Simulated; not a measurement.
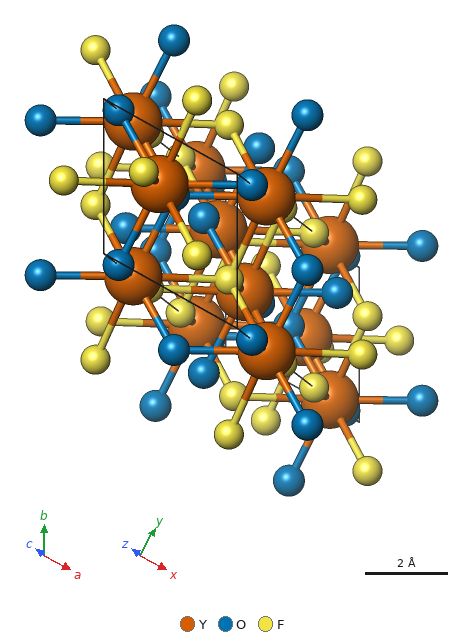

A crystal of YOF (R-3m): the cell is strained along y alone, with the atoms kept at their fractional coordinates. x, y and z are the Cartesian axes of the input. The picture shows the reference cell. Style: ball-and-stick. Shown: the conventional cell (3 times the calculation's cell), along the c axis, with a slight tilt. Lengths and directions refer to the drawn axes.

The calculation used DFT PBE, scalar-relativistic, plane waves, PAW. Set-up: plane-wave cutoff 420 eV; k-point mesh 6 × 6 × 6; occupations gaussian; smearing width 0.05 eV; no spin polarisation. Energies (free energies at the smearing named) are counted from the relaxed crystal.

Input
```yaml
crystal:
  lattice:
    - [1.9097517151, 1.1025956668, 6.3696280254]
    - [-1.9097517151, 1.1025956668, 6.3696280254]
    - [0.0, -2.2051913336, 6.3696280254]
  atoms:
    - { symbol: "Y", position: [0.2408306416, 0.2408306416, 0.2408306416] }
    - { symbol: "Y", position: [0.7591693584, 0.7591693584, 0.7591693584] }
    - { symbol: O, position: [0.1218099446, 0.1218099446, 0.1218099446] }
    - { symbol: O, position: [0.8781900554, 0.8781900554, 0.8781900554] }
    - { symbol: F, position: [0.3700743617, 0.3700743617, 0.3700743617] }
    - { symbol: F, position: [0.6299256383, 0.6299256383, 0.6299256383] }
basis:
  ecutwfc: 420
kpoints:
  mp_grid: { grid: [6, 6, 6] }
hamiltonian:
  xc: pbe
scf:
  occupations: { method: gaussian, width: 0.05 }
output:
  forces: true
  stress: true
  eigenvalues: true
```

Launched with:
```bash
dft run input.yaml --threads 1 --pin off --max-ram 2560MiB --backend cpu --events-out ev --progress --plain --runs-dir out
```

What energies does the calculation give (the strain: −0.040, −0.030, −0.020, −0.010, 0.000, 0.010, 0.020, 0.030, 0.035, 0.040)?

```csv
strain,energy change (meV/atom)
−0.040,17.7
−0.030,9.7
−0.020,4.2
−0.010,1.1
0.000,0.0
0.010,1.0
0.020,3.7
0.030,8.1
0.035,10.9
0.040,14.0
```

The lowest computed point lies at the strain 0.00 (0.0 meV/atom). At the ends of the scan the energy is 17.7 meV/atom (−0.04) and 14.0 meV/atom (0.04). The curvature at zero strain, (1/V) d²E/dε², is about 240 GPa; it is C₂₂ with clamped ions. The distortion takes the space group from R-3m to C2/m. At the strain −0.04 the cell of the drawing goes b 3.820 → 3.706 Å, γ 120.0° → 121.0°.

Timing: 10 of the runs behind this (PBE single point; inputs of 6 atoms) took 1.1 to 3.4 s of wall time each (median 2.1 s), on one thread of AMD EPYC 9R45 (Zen 5). The hosts were shared with other jobs. The program was a development build.
